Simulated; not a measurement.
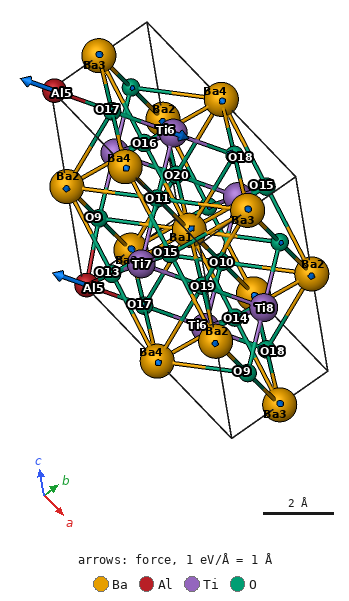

Starting geometry of a defect cell of composition Ba4Ti3AlO12 with the computed forces as blue arrows. Style: ball-and-stick. Shown: the cell of the calculation, slightly off an axis.

All numbers below come from an electronic-structure code, DFT, PBE, plane-wave PAW, default files, scalar-relativistic.

Input file:
```yaml
crystal:
  lattice:
    - [-4.006, 4.006, 4.006]
    - [4.006, -4.006, 4.006]
    - [4.006, 4.006, -4.006]
  atoms:
    - { symbol: Ba, position: [0.5, 0.5, 0.5] }
    - { symbol: Ba, position: [0.0, 0.0, 0.5] }
    - { symbol: Ba, position: [0.0, 0.5, 0.0] }
    - { symbol: Ba, position: [0.5, 0.0, 0.0] }
    - { symbol: Al, position: [0.0149775337, 0.0149775337, 0.0], spin: 1.0 }
    - { symbol: Ti, position: [0.5, 0.5, 0.0] }
    - { symbol: Ti, position: [0.5, 0.0, 0.5] }
    - { symbol: Ti, position: [0.0, 0.5, 0.5] }
    - { symbol: O, position: [0.0, 0.25, 0.25] }
    - { symbol: O, position: [0.5, 0.75, 0.25] }
    - { symbol: O, position: [0.5, 0.25, 0.75] }
    - { symbol: O, position: [0.0, 0.75, 0.75] }
    - { symbol: O, position: [0.25, 0.0, 0.25] }
    - { symbol: O, position: [0.75, 0.5, 0.25] }
    - { symbol: O, position: [0.75, 0.0, 0.75] }
    - { symbol: O, position: [0.25, 0.5, 0.75] }
    - { symbol: O, position: [0.25, 0.25, 0.0] }
    - { symbol: O, position: [0.75, 0.75, 0.0] }
    - { symbol: O, position: [0.75, 0.25, 0.5] }
    - { symbol: O, position: [0.25, 0.75, 0.5] }
magnetization:
  spin_polarized: true
kpoints:
  mp_grid: { grid: [3, 3, 3] }
scf:
  occupations: { method: fermi_dirac, width: 0.01 }
hamiltonian:
  xc: pbe
  pseudopotentials: { kind: paw }
output:
  forces: true
  stress: true
  populations: true
  efg:
    quadrupole_moments_barn: { Ba: 0.236, Al: 0.1466, Ti: 0.247, O: -0.02558 }
    contact_densities: true
  write_density: true
  write_potential: true
  elf: true
  volumetric_format: npy
relax:
  f_tol: 0.03
  max_steps: 40
```

Run as
```bash
dft run input.yaml --threads 1 --pin off --max-ram 3072MiB --backend cpu --events-out ev --progress --plain --runs-dir out
```

Is this structure relaxed? If not, where do the atoms go?

It isn't relaxed: the largest force vector, on Al5, is 1.14 eV/Å. The final displacements follow the starting forces only in part (cosine between the two patterns 0.84). Over 3 accepted moves (5 points after the start) the energy falls by 65.5 meV per cell of the calculation. The largest force component goes from 1.1 to 0.014 eV/Å. The line search rejected the trial step at point 1 of the run, counted from 0. 1 step only repeated the SCF at the same geometry. Al5 moves most: 0.11 Å along [−1 −1 0]. By element the largest moves are Al 0.11 Å, Ti 0.01 Å, Ba 0.01 Å, O 0.01 Å. The cell doesn't change. Some distances before and after: Al5–O18 2.123 → 2.004 Å, Al5–O17 1.883 → 2.000 Å. Among the angles between lasting bonds that change: O9–Al5–O12 173.1° → 179.9°, O9–Al5–O17 93.4° → 90.0°, O9–Al5–O18 86.6° → 90.0°. The program noted that the starting moments weren't kept.

Limits of the set-up: the periodic images lie only 6.9 Å apart, so the values are limited by the cell's size.

Timing: the run behind this (20 atoms in its input) took 6.9 min on one thread of Arm Neoverse V1, with a peak memory of 0.81 GiB. The host was shared with other jobs. The program was a development build.
